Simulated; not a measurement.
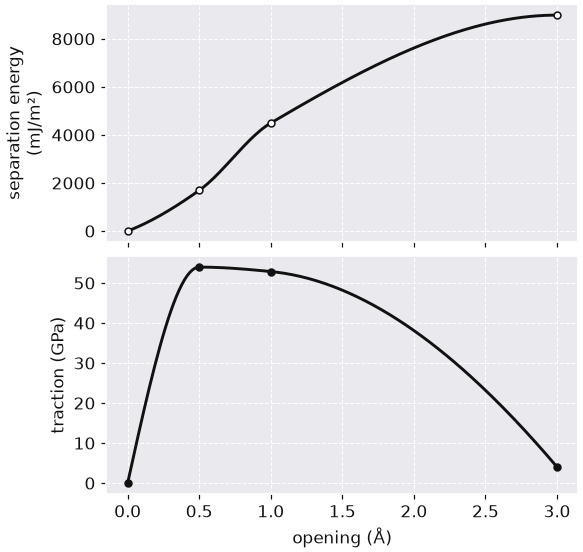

**Figure.** Separation energy and traction against opening for HfN, space group Fm-3m (No. 225).

The separation energy rises from 0.0 mJ/m² at opening 0.0 Å to 8983.9 mJ/m² at 3.0 Å. The traction goes from 0.02 GPa at opening 0.0 Å to 4.02 GPa at 3.0 Å, not monotonically, with a high of 53.96 GPa at 0.5 Å.

Calculation: rigid opening of a crystal across a plane by lengthening cell vector c along the normal, one cut a cell, unrelaxed, by plane-wave density functional theory with PAW datasets, free energies less that of the undisturbed cell; scalar-relativistic. Level: PBEsol, no spin polarisation.

```csv
setting,value
wave cutoff,420 eV
k mesh,21×21×4
occupations,Gaussian
smearing width,0.15 eV
k shift,"(0, 0, 0) (mesh steps)"
start,relaxed
height of the cut,0 (fraction of cell vector c)
```

Starting cell:
```xyz
12
Lattice="2.2508 -2.2508 0.0000 2.2508 0.0000 -2.2508 9.0031 9.0031 9.0031" Properties=species:S:1:pos:R:3 pbc="T T T"
Hf    5.6269    1.1254    3.3762
Hf    3.3762    1.1254    1.1254
Hf    7.8777    3.3762    3.3762
Hf   12.3793    5.6269    5.6269
Hf    7.8777    5.6269    5.6269
Hf    3.3762   -1.1254   -1.1254
N     5.6269    1.1254    1.1254
N     1.1254    1.1254    1.1254
N     5.6269    3.3762    3.3762
N    10.1285    5.6269    5.6269
N    10.1285    3.3762    3.3762
N    10.1285    7.8777    7.8777
```

Cost: 4 of the runs behind this (PBEsol single point; inputs of 12 atoms) needed 89 s to 3.4 min of wall time each, on 2 threads of Intel Xeon Platinum 8375C (Ice Lake). Launch command: `dft run input.yaml --threads 2 --pin off --max-ram 5120MiB --backend cpu --events-out ev --progress --plain --runs-dir out`. The hosts were shared, and the program was a development build.
